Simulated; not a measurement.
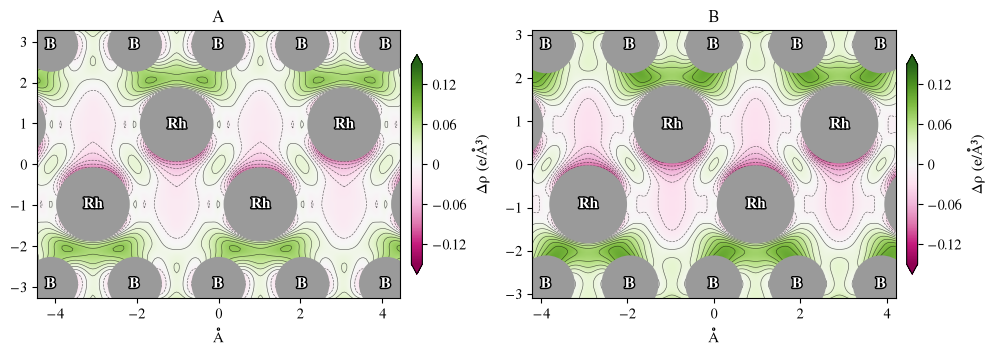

BRh: deformation density on the (110) plane of the conventional cell at two volumes, with the same fractional coordinates and one colour scale. Grey discs cover the cores.

Space group P6_3/mmc. The cell comes from a database of computed structures, not from a measurement.

Computed with an electronic-structure code, DFT PBE, scalar-relativistic, plane waves, PAW.

Question: Which panel is the larger cell, by how much, and what changes?

Answer: A is the larger cell: B has 85 % of the volume of A.
From A to B, B–B goes from 2.05 to 1.94 Å, and Δρ at its midpoint from +0.017 to +0.03 e/Å³.
From A to B, Rh–Rh goes from 2.83 to 2.68 Å, and Δρ at its midpoint from +0.03 to +0.02 e/Å³.
The pressure is 3 GPa in A and 72 GPa in B.
The rearranged charge is 0.20 e an atom in A and 0.21 e in B.

Run times: 51 s (base cell) and 48 s (scaled cell), on 1 thread of Arm Neoverse N1, on a shared host.
